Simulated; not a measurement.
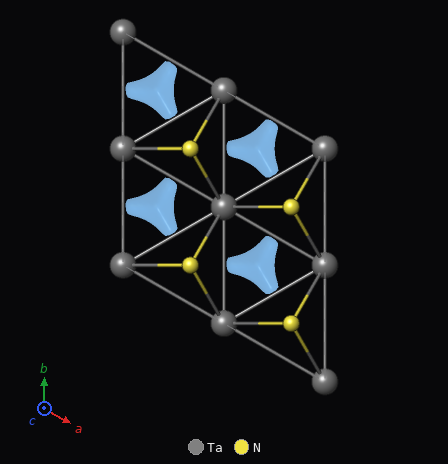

The blue surface encloses the points that the centre of a probe sphere of radius 0.20 Å can occupy in TaN (P-6m2, No. 187), computed on a grid of about 0.12 Å (2×2×2 cells shown, view along the c axis; pale faces close the region where the box cuts it).

The atoms' radii are covalent radii (Cordero): Ta 1.70 Å, N 0.71 Å.

Source of the atomic positions: coordinates from a relaxation with DFT PBE, scalar-relativistic, plane waves, PAW.

```
CELL_PARAMETERS angstrom
2.95018 0.00000 0.00000
-1.47509 2.55493 0.00000
0.00000 0.00000 2.89777
ATOMIC_POSITIONS crystal
Ta 0.00000 0.00000 0.50000
N 0.66667 0.33333 0.00000
```

Question: Describe the connectivity of the accessible space.

Answer: They are isolated pockets that do not connect across cells.

Question: What share of the cell can the probe's centre reach?

Answer: About 2.2 % of the volume (0.48 Å³ of 21.8 Å³).

Question: Give the largest included and the largest free sphere.

Answer: The largest sphere that fits anywhere has a diameter of 1.07 Å; no sphere of appreciable size can travel through the crystal.

The PBE cell relaxation behind this (8 atoms in its input) took 28 s of wall time on one thread of Intel Xeon 6975P-C (Granite Rapids), with a peak memory of 0.53 GiB. The command was `dft run input.yaml --threads 1 --pin off --max-ram 2560MiB --backend cpu --events-out ev --progress --plain --runs-dir out`. The host was shared, so the time is rough. The program was a development build.
